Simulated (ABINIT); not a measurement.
# Geometry relaxation, with input and output: MoSi2 (part 1 of 4)

The run: geometry relaxation of MoSi2 (I4/mmm, 3 atoms in the cell). Method and program: Kohn-Sham DFT of a periodic cell, PBEsol, JTH PAW PBE v2.0, no spin polarisation (ABINIT 10.8.3).

The structure derives from an entry of the Crystallography Open Database.

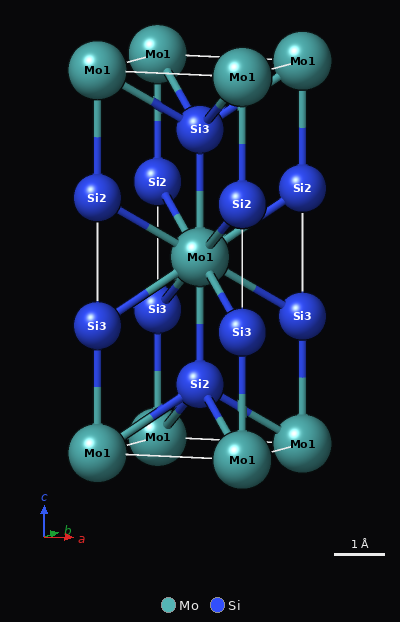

The structure as given in the input (ball-and-stick view of the cell 2 times as large as that of the calculation, set on its symmetry axes, seen slightly off an axis; atoms are numbered from 1 in the order of the input). An atom can appear more than once, as a periodic image.

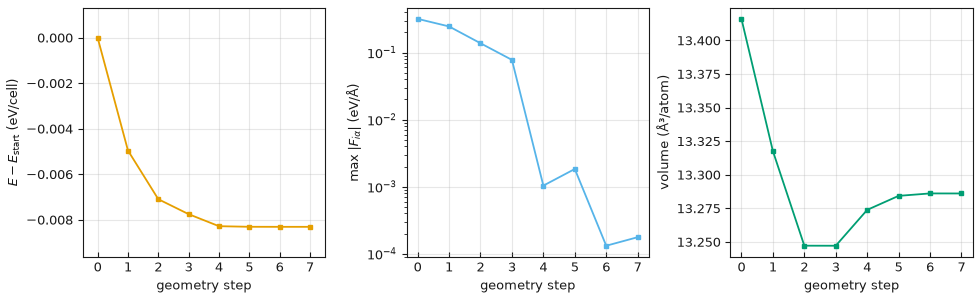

Progress of the relaxation, step by step (steps are counted from 0).

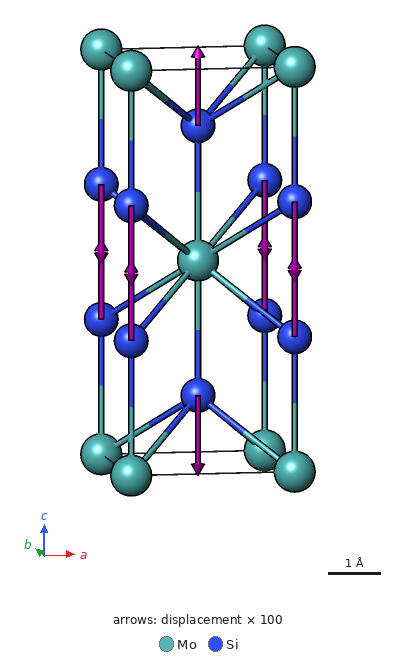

The starting structure with the displacements (without the part carried along by the change of the cell) as pink arrows, magnified 100 times (ball-and-stick view of the cell 2 times as large as that of the calculation, set on its symmetry axes, seen slightly off an axis). The largest moves relative to the cell, 0.016 Å, are those of Si2 and Si3. Mo stays in place. Cell: a = b 3.200 → 3.192 Å (−0.3 %), c 7.861 → 7.825 Å (−0.5 %). Volume −1.0 %. Among the contacts that change: Mo1–Si2 2.616 → 2.600 Å. The space group stays I4/mmm (No. 139). After 7 geometry steps the energy has fallen by 8.3 meV per cell of the calculation. The largest force component goes from 0.32 to 0.00018 eV/Å. (Atoms are counted from 1 in the order of the input.)

The input and output of the run follow.

**Input file**
```
# Pseudopotentials
pp_dirpath "./"
pseudos "Mo.GGA_PBE-JTH.xml, Si.GGA_PBE-JTH.xml"

# Structure
acell 3*1.0 Angstrom
rprim
    -1.6000000000     1.6000000000     3.9305000000
     1.6000000000    -1.6000000000     3.9305000000
     1.6000000000     1.6000000000    -3.9305000000
ntypat 2
znucl 42 14
natom 3
typat 1 2 2
xred
     0.0000000000     0.0000000000     0.0000000000
     0.6670000000     0.6670000000     0.0000000000
     0.3330000000     0.3330000000     0.0000000000
chkprim 0
chksymtnons 0
tolsym 1.0e-6

# Plane-wave basis
ecut 15.0
pawecutdg 30.0
pawxcdev 0

# k points
kptopt 1
ngkpt 12 12 12
nshiftk 1
shiftk 0.0 0.0 0.0

# Exchange and correlation
ixc -116133

# Bands and occupations
nband 15
occopt 3
tsmear 0.05 eV

# SCF cycle
nstep 100
tolvrs 1.0e-9

# Output
iomode 3
prtwf 0
prtden 0
prteig 0
prtebands 0

# Relaxation
ionmov 2
ntime 60
tolmxf 5.0e-5
optcell 2
dilatmx 1.08
ecutsm 0.5
```

Launch command:
```bash
abinit run.abi > log 2>&1
```

**What the program printed**
```
.Version 10.8.3 of ABINIT
 Symmetries : space group I4/m m m (#139); Bravais tI (body-center tetrag.)
================================================================================
 Values of the parameters that define the memory need of the present run
     intxc =       0    ionmov =       2      iscf =      17    lmnmax =      18
     lnmax =       6     mgfft =      36  mpssoang =       3    mqgrid =    3001
     natom =       3  nloc_mem =       2    nspden =       1   nspinor =       1
    nsppol =       1      nsym =      16    n1xccc =       1    ntypat =       2
    occopt =       3   xclevel =       2
       mpw =         970          nfft =       46656          nkpt =         163
 PAW method is used; the additional fine FFT grid is defined by:
   mgfftf=        48    nfftf =    110592
================================================================================
================================================================================

--------------------------------------------------------------------------------
------------- Echo of variables that govern the present computation ------------
--------------------------------------------------------------------------------
 -outvars: echo values of preprocessed input variables --------
            acell      1.8897261259E+00  1.8897261259E+00  1.8897261259E+00 Bohr
              amu      9.59400000E+01  2.80855000E+01
          chkprim           0
      chksymtnons           0
          dilatmx      1.08000000E+00
             ecut      1.50000000E+01 Hartree
           ecutsm      5.00000000E-01 Hartree
           ionmov           2
                       outvar_i_n : Printing only first  50 k-points.
              ixc     -116133
                       outvar_i_n : Printing only first  50 k-points.
         kptrlatt       12    0    0      0   12    0      0    0   12
          kptrlen      7.25654832E+01
            natom           3
            nband          15
            ngfft          36      36      36
          ngfftdg          48      48      48
             nkpt         163
            nstep         100
             nsym          16
            ntime          60
           ntypat           2
                       prtocc : prtvol=0, do not print more k-points.
           occopt           3
          optcell           2
        pawecutdg      3.00000000E+01 Hartree
         pawxcdev           0
           prtden           0
        prtebands           0
           prteig           0
            prtwf           0
            rprim     -1.6000000000E+00  1.6000000000E+00  3.9305000000E+00
                       1.6000000000E+00 -1.6000000000E+00  3.9305000000E+00
                       1.6000000000E+00  1.6000000000E+00 -3.9305000000E+00
          spgroup         139
           tolsym      1.00000000E-06
           tolvrs      1.00000000E-09
           tsmear      1.83746611E-03 Hartree
            typat      1  2  2
           useylm           1
                       outvars : Printing only first  50 k-points.
           xangst      0.0000000000E+00  0.0000000000E+00  0.0000000000E+00
                      -1.6010804650E-16  7.3892566348E-17  5.2432870000E+00
                      -2.4790727546E-17 -1.8252383232E-17  2.6177130000E+00
            xcart      0.0000000000E+00  0.0000000000E+00  0.0000000000E+00
                      -3.0256035843E-16  1.3963671314E-16  9.9083764295E+00
                      -4.6847685524E-17 -3.4492005453E-17  4.9467606462E+00
             xred      0.0000000000E+00  0.0000000000E+00  0.0000000000E+00
                       6.6700000000E-01  6.6700000000E-01 -2.6942337546E-17
                       3.3300000000E-01  3.3300000000E-01 -1.3450972118E-17
            znucl       42.00000   14.00000

================================================================================

 chkinp: Checking input parameters for consistency.

================================================================================
== DATASET  1 ==================================================================

--- !DatasetInfo
iteration_state: {dtset: 1, }
dimensions: {natom: 3, nkpt: 163, mband: 15, nsppol: 1, nspinor: 1, nspden: 1, mpw: 970, }
cutoff_energies: {ecut:  15.0, pawecutdg:  30.0, }
electrons: {nelect:   2.20000000E+01, charge:   0.00000000E+00, occopt:   3.00000000E+00, tsmear:   1.83746611E-03, }
meta: {optdriver: 0, ionmov: 2, optcell: 2, iscf: 17, paral_kgb: 0, }
...

 Real(R)+Recip(G) space primitive vectors, cartesian coordinates (Bohr,Bohr^-1):
 R(1)= -3.0235618  3.0235618  7.4275685  G(1)=  0.0000000  0.1653679  0.0673168
 R(2)=  3.0235618 -3.0235618  7.4275685  G(2)=  0.1653679  0.0000000  0.0673168
 R(3)=  3.0235618  3.0235618 -7.4275685  G(3)=  0.1653679  0.1653679  0.0000000
 Unit cell volume ucvol=  2.7160913E+02 bohr^3
 Angles (23,13,12)=  1.38683989E+02  1.38683989E+02  5.98570360E+01 degrees

 Coarse grid specifications (used for wave-functions):

 getcut: wavevector=  0.0000  0.0000  0.0000  ngfft=  36  36  36
         ecut(hartree)=     17.496   => boxcut(ratio)=   2.23428

 getcut : COMMENT -
  Note that boxcut > 2.2 ; recall that boxcut=Gcut(box)/Gcut(sphere) = 2
  is sufficient for exact treatment of convolution.
  Such a large boxcut is a waste : you could raise ecut
  e.g. ecut=   21.835054 Hartrees makes boxcut=2

 Fine grid specifications (used for densities):

 getcut: wavevector=  0.0000  0.0000  0.0000  ngfft=  48  48  48
         ecut(hartree)=     34.992   => boxcut(ratio)=   2.10324

--- Pseudopotential description ------------------------------------------------
- pspini: atom type   1  psp file is ./Mo.GGA_PBE-JTH.xml
 Pseudopotential format is: paw10
 basis_size (lnmax)=  6 (lmn_size= 18), orbitals=   0   0   1   1   2   2
 Spheres core radius: rc_sph= 2.20740211
 Shapefunction is SIN type: shapef(r)=[sin(pi*r/rshp)/(pi*r/rshp)]**2
 Radius for shape functions =  1.91008465
 Compensation charge density is not taken into account in XC energy/potential

- pspini: atom type   2  psp file is ./Si.GGA_PBE-JTH.xml
 Pseudopotential format is: paw10
 basis_size (lnmax)=  4 (lmn_size=  8), orbitals=   0   0   1   1
 Spheres core radius: rc_sph= 1.90944987
 Shapefunction is BESSEL type: shapef(r,l)=aa(1,l)*jl(q(1,l)*r)+aa(2,l)*jl(q(2,l)*r)
 Radius for shape functions =  1.60149249
 Compensation charge density is not taken into account in XC energy/potential

   8.17777348E+02                                ecore*ucvol(ha*bohr**3)
--------------------------------------------------------------------------------

================================================================================

=== [ionmov= 2] Broyden-Fletcher-Goldfarb-Shanno method (forces)
================================================================================

--- Iteration: ( 1/60) Internal Cycle: (1/1)
--------------------------------------------------------------------------------

---SELF-CONSISTENT-FIELD CONVERGENCE--------------------------------------------

--- !BeginCycle
iteration_state: {dtset: 1, itime: 1, icycle: 1, }
solver: {iscf: 17, nstep: 100, nline: 4, wfoptalg: 10, }
tolerances: {tolvrs: 1.00E-09, }
...

     iter   Etot(hartree)      deltaE(h)  residm     nres2
 ETOT  1  -76.583553842614    -7.658E+01 1.117E+00 1.663E+01
 ETOT  2  -76.873973411943    -2.904E-01 6.013E-02 3.901E+00
 ETOT  3  -76.868283145932     5.690E-03 3.938E-02 6.233E-01
 ETOT  4  -76.868017045906     2.661E-04 8.599E-03 3.849E-02
 ETOT  5  -76.868494228769    -4.772E-04 8.660E-03 7.472E-03
 ETOT  6  -76.868654378049    -1.601E-04 1.757E-03 1.200E-02
 ETOT  7  -76.868680237833    -2.586E-05 2.346E-03 3.668E-05
 ETOT  8  -76.868706995902    -2.676E-05 9.402E-04 7.012E-04
 ETOT  9  -76.868715554323    -8.558E-06 5.947E-04 9.466E-06
 ETOT 10  -76.868719564781    -4.010E-06 5.033E-04 1.610E-04
 ETOT 11  -76.868721194246    -1.629E-06 2.646E-04 1.546E-06
 ETOT 12  -76.868722033619    -8.394E-07 2.671E-04 2.064E-05
 ETOT 13  -76.868722396626    -3.630E-07 1.479E-04 1.115E-07
 ETOT 14  -76.868722585767    -1.891E-07 1.616E-04 1.633E-06
 ETOT 15  -76.868722677490    -9.172E-08 1.316E-04 5.346E-09
 ETOT 16  -76.868722725458    -4.797E-08 1.437E-04 1.662E-07
 ETOT 17  -76.868722750919    -2.546E-08 1.166E-04 1.179E-08
 ETOT 18  -76.868722765007    -1.409E-08 1.224E-04 1.118E-08
 ETOT 19  -76.868722772883    -7.876E-09 9.492E-05 5.802E-09
 ETOT 20  -76.868722777381    -4.498E-09 9.635E-05 1.753E-09
 ETOT 21  -76.868722779966    -2.585E-09 7.211E-05 8.473E-10

 At SCF step   21       nres2   =  8.47E-10 < tolvrs=  1.00E-09 =>converged.

 Cartesian components of stress tensor (hartree/bohr^3)
  sigma(1 1)=  6.80077482E-05  sigma(3 2)=  0.00000000E+00
  sigma(2 2)=  6.80077482E-05  sigma(3 1)=  0.00000000E+00
  sigma(3 3)=  1.09099793E-04  sigma(2 1)=  0.00000000E+00

--- !ResultsGS
iteration_state: {dtset: 1, itime: 1, icycle: 1, }
comment   : Summary of ground state results
lattice_vectors:
- [ -3.0235618,   3.0235618,   7.4275685, ]
- [  3.0235618,  -3.0235618,   7.4275685, ]
- [  3.0235618,   3.0235618,  -7.4275685, ]
lattice_lengths: [   8.57045,    8.57045,    8.57045, ]
lattice_angles: [138.684, 138.684,  59.857, ] # degrees, (23, 13, 12)
lattice_volume:   2.7160913E+02
convergence: {deltae: -2.585E-09, res2:  8.473E-10, residm:  7.211E-05, diffor: null, }
etotal    :  -7.68687228E+01
entropy   :   0.00000000E+00
fermie    :   4.44861292E-01
cartesian_stress_tensor: # hartree/bohr^3
- [  6.80077482E-05,   0.00000000E+00,   0.00000000E+00, ]
- [  0.00000000E+00,   6.80077482E-05,   0.00000000E+00, ]
- [  0.00000000E+00,   0.00000000E+00,   1.09099793E-04, ]
pressure_GPa:  -2.4038E+00
xred      :
- [  0.0000E+00,   0.0000E+00,   0.0000E+00, Mo]
- [  6.6700E-01,   6.6700E-01,  -2.6942E-17, Si]
- [  3.3300E-01,   3.3300E-01,  -1.3451E-17, Si]
cartesian_forces: # hartree/bohr
- [ -9.60731213E-19,  -6.71610634E-19,  -2.89120579E-19, ]
- [  4.58295414E-19,  -9.87307483E-19,  -6.19052657E-03, ]
- [  5.02435799E-19,   1.65891812E-18,   6.19052657E-03, ]
force_length_stats: {min:   1.20733426E-18, max:   6.19052657E-03, mean:   4.12701771E-03, }
...

 Integrated electronic density in atomic spheres:
 ------------------------------------------------
 Atom  Sphere_radius  Integrated_density
    1        2.20740         11.40038359
    2        1.90945          1.54225636
    3        1.90945          1.54225636

---OUTPUT-----------------------------------------------------------------------

 Cartesian coordinates (xcart) [bohr]
  0.00000000000000E+00  0.00000000000000E+00  0.00000000000000E+00
 -3.02560358430087E-16  1.39636713138469E-16  9.90837642953264E+00
 -4.68476855244218E-17 -3.44920054532523E-17  4.94676064622844E+00
 Reduced coordinates (xred)
  0.00000000000000E+00  0.00000000000000E+00  0.00000000000000E+00
  6.67000000000000E-01  6.67000000000000E-01 -2.69423375459620E-17
  3.33000000000000E-01  3.33000000000000E-01 -1.34509721181489E-17
 Cartesian forces (fcart) [Ha/bohr]; max,rms= 6.19053E-03 2.91824E-03 (free atoms)
 -9.60731212860018E-19 -6.71610633530550E-19 -2.89120579329468E-19
  4.58295413699405E-19 -9.87307482947934E-19 -6.19052656634559E-03
  5.02435799160613E-19  1.65891811647848E-18  6.19052656634560E-03
 Gradient of E wrt nuclear positions in reduced coordinates (gred)
  1.27328897900697E-18  3.02163685835573E-18  2.78802353497754E-18
  4.59805603571022E-02  4.59805603571022E-02 -4.59805603571022E-02
 -4.59805603571022E-02 -4.59805603571022E-02  4.59805603571022E-02
 Scale of Primitive Cell (acell) [bohr]
  1.88972612590778E+00  1.88972612590778E+00  1.88972612590778E+00
 Real space primitive translations (rprimd) [bohr]
 -3.02356180145245E+00  3.02356180145245E+00  7.42756853788054E+00
  3.02356180145245E+00 -3.02356180145245E+00  7.42756853788054E+00
  3.02356180145245E+00  3.02356180145245E+00 -7.42756853788054E+00
 Unitary Cell Volume (ucvol) [Bohr^3]=  2.71609126758502E+02
 Angles (23,13,12)= [degrees]
  1.38683989037441E+02  1.38683989037441E+02  5.98570360031623E+01
 Lengths [Bohr]
  8.57045076523502E+00  8.57045076523502E+00  8.57045076523502E+00
 Stress tensor in cartesian coordinates (strten) [Ha/bohr^3]
  6.80077482295705E-05  0.00000000000000E+00  0.00000000000000E+00
  0.00000000000000E+00  6.80077482295652E-05  0.00000000000000E+00
  0.00000000000000E+00  0.00000000000000E+00  1.09099793325683E-04
 Total energy (etotal) [Ha]= -7.68687227799663E+01

--- Iteration: ( 2/60) Internal Cycle: (1/1)
--------------------------------------------------------------------------------

---SELF-CONSISTENT-FIELD CONVERGENCE--------------------------------------------

--- !BeginCycle
iteration_state: {dtset: 1, itime: 2, icycle: 1, }
solver: {iscf: 17, nstep: 100, nline: 4, wfoptalg: 10, }
tolerances: {tolvrs: 1.00E-09, }
...

     iter   Etot(hartree)      deltaE(h)  residm     nres2
 ETOT  1  -76.870767650631    -7.687E+01 1.313E+03 8.738E-01
 ETOT  2  -76.870065830104     7.018E-04 3.184E+00 6.789E-01
 ETOT  3  -76.868891650838     1.174E-03 2.684E+00 9.489E-03
 ETOT  4  -76.868906134089    -1.448E-05 2.088E-03 1.197E-03
 ETOT  5  -76.868904796925     1.337E-06 1.191E-04 1.071E-05
 ETOT  6  -76.868904866753    -6.983E-08 1.644E-03 1.259E-06
 ETOT  7  -76.868904867238    -4.856E-10 3.188E-04 4.105E-08
 ETOT  8  -76.868904867777    -5.387E-10 9.621E-04 2.365E-08
 ETOT  9  -76.868904868051    -2.744E-10 1.685E-04 4.970E-09
 ETOT 10  -76.868904868222    -1.710E-10 4.211E-04 2.130E-09
 ETOT 11  -76.868904868294    -7.158E-11 7.219E-05 4.255E-10

 At SCF step   11       nres2   =  4.26E-10 < tolvrs=  1.00E-09 =>converged.

 Cartesian components of stress tensor (hartree/bohr^3)
  sigma(1 1)=  2.00483963E-05  sigma(3 2)=  0.00000000E+00
  sigma(2 2)=  2.00483963E-05  sigma(3 1)=  0.00000000E+00
  sigma(3 3)=  3.66982789E-05  sigma(2 1)=  0.00000000E+00

--- !ResultsGS
iteration_state: {dtset: 1, itime: 2, icycle: 1, }
comment   : Summary of ground state results
lattice_vectors:
- [ -3.0173930,   3.0173930,   7.4032582, ]
- [  3.0173930,  -3.0173930,   7.4032582, ]
- [  3.0173930,   3.0173930,  -7.4032582, ]
lattice_lengths: [   8.54503,    8.54503,    8.54503, ]
lattice_angles: [138.644, 138.644,  59.918, ] # degrees, (23, 13, 12)
lattice_volume:   2.6961661E+02
convergence: {deltae: -7.158E-11, res2:  4.255E-10, residm:  7.219E-05, diffor: null, }
etotal    :  -7.68689049E+01
entropy   :   0.00000000E+00
fermie    :   4.48565175E-01
cartesian_stress_tensor: # hartree/bohr^3
- [  2.00483963E-05,   0.00000000E+00,   0.00000000E+00, ]
- [  0.00000000E+00,   2.00483963E-05,   0.00000000E+00, ]
- [  0.00000000E+00,   0.00000000E+00,   3.66982789E-05, ]
pressure_GPa:  -7.5313E-01
xred      :
- [ -1.4101E-19,  -2.5207E-19,  -3.3319E-19, Mo]
- [  6.6658E-01,   6.6658E-01,  -2.6884E-17, Si]
- [  3.3342E-01,   3.3342E-01,  -1.3075E-17, Si]
cartesian_forces: # hartree/bohr
- [ -2.89120579E-19,   6.97158290E-31,  -2.89120579E-19, ]
- [  2.55771432E-18,   1.11211142E-18,  -4.77108973E-03, ]
- [ -2.26859374E-18,  -1.11211142E-18,   4.77108973E-03, ]
force_length_stats: {min:   4.08878244E-19, max:   4.77108973E-03, mean:   3.18072648E-03, }
...

 Integrated electronic density in atomic spheres:
```

The PBEsol cell relaxation behind this (3 atoms in its input) took 16 min of wall time on one thread of Arm Neoverse V1. The host was shared with other jobs, which can slow a run.
